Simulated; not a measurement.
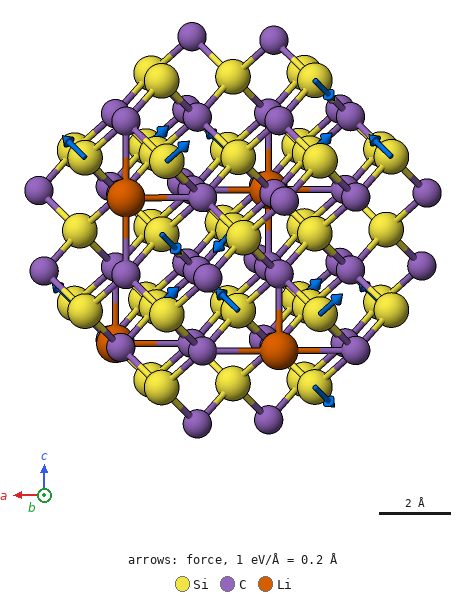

Starting geometry of a defect cell of composition LiSi₈C₈ with the computed forces as blue arrows. The picture is a ball-and-stick view of the atoms within 5.8 Å of the atom that moves most (axes of the conventional cell (4 times the calculation's cell)), seen from a free direction. Lengths and directions refer to the drawn axes.

Case: Li interstitial, charge +0, atoms relaxed at the host's cell.

All numbers below come from an electronic-structure code, DFT PBE, scalar-relativistic, plane waves, PAW.

Input
```yaml
crystal:
  lattice:
    - [0.0, 4.3797259441, -4.3797259441]
    - [4.3797259441, 4.3797259441, 0.0]
    - [4.3797259441, 0.0, -4.3797259441]
  atoms:
    - { symbol: Si, position: [0.375, 0.375, 0.375] }
    - { symbol: Si, position: [0.375, 0.875, 0.375] }
    - { symbol: Si, position: [0.875, 0.375, 0.375] }
    - { symbol: Si, position: [0.875, 0.875, 0.375], spin: 0.091 }
    - { symbol: Si, position: [0.375, 0.375, 0.875] }
    - { symbol: Si, position: [0.375, 0.875, 0.875], spin: 0.091 }
    - { symbol: Si, position: [0.875, 0.375, 0.875], spin: 0.091 }
    - { symbol: Si, position: [0.875, 0.875, 0.875], spin: 0.091 }
    - { symbol: C, position: [0.5, 0.5, 0.0], spin: 0.091 }
    - { symbol: C, position: [0.5, 0.0, 0.0], spin: 0.091 }
    - { symbol: C, position: [1.0, 0.5, 0.0], spin: 0.091 }
    - { symbol: C, position: [1.0, 0.0, 0.0] }
    - { symbol: C, position: [0.5, 0.5, 0.5] }
    - { symbol: C, position: [0.5, 0.0, 0.5], spin: 0.091 }
    - { symbol: C, position: [1.0, 0.5, 0.5], spin: 0.091 }
    - { symbol: C, position: [1.0, 0.0, 0.5], spin: 0.091 }
    - { symbol: Li, position: [0.75, 0.75, 0.75], spin: 0.091 }
  host:
    lattice:
      - [0.0, 2.189862972, 2.189862972]
      - [2.189862972, 0.0, 2.189862972]
      - [2.189862972, 2.189862972, 0.0]
    atoms:
      - { symbol: Si, position: [0.25, 0.25, 0.25] }
      - { symbol: C, position: [0.0, 0.0, 0.0] }
basis:
  ecutwfc: 420
  xc_grid: 2
kpoints:
  mp_grid: { grid: [4, 4, 4], shift: [0.0, 0.0, 0.0] }
hamiltonian:
  xc: pbe
scf:
  occupations: { method: gaussian, width: 0.01 }
output:
  forces: true
  stress: false
  eigenvalues: true
  populations: true
  charged_corrections:
    defect_position: [0.75, 0.75, 0.75]
    epsilon: [[10.3878, 0.0, 0.0], [0.0, 10.3878, 0.0], [0.0, 0.0, 10.3878]]
  write_density: true
  write_potential: true
  elf: true
  volumetric_format: npy
magnetization:
  spin_polarized: true
relax:
  adjacent_minimum: "off"
  f_tol: 0.025
  max_steps: 45
```

Launched with:
```bash
dft run input.yaml --threads 4 --pin off --max-ram 8192MiB --backend cpu --events-out ev --progress --plain --runs-dir out
```

**Is this structure relaxed? If not, where do the atoms go?**

It isn't relaxed: the largest force vector, on Si atoms, is 5.37 eV/Å. The atoms end up moving mostly along the starting forces (cosine between the two patterns 1.00). Over 3 geometry steps the energy falls by 1.165 eV per cell of the calculation. Largest force component: 3.1 eV/Å at the start, 0.01 eV/Å at the end. The largest moves, 0.10 Å, are those of Si4, Si6, Si7 and Si8. Si8 goes along [1 1 −1]. By element the largest moves are Si 0.10 Å, C 0.02 Å. Li stays in place. The cell stays as it was. Among the contacts that change: Si4–C12 1.896 → 1.794 Å, Si4–Li17 1.896 → 1.999 Å, Si4–C14 1.896 → 1.924 Å, C10–Li17 2.190 → 2.173 Å. Among the angles between lasting bonds that change: Si4–C15–Si7 109.5° → 116.1°, C14–Si4–C15 109.5° → 106.0°, C12–Si4–C14 109.5° → 112.8°. The program noted that the starting moments weren't kept. The run took 8.4 s on 4 threads of Intel(R) Xeon(R) 6975P-C (Granite Rapids) (shared host), peak memory 0.6 GiB.

Limits of the set-up: the periodic images lie only 6.2 Å apart, so the values are limited by the cell's size.
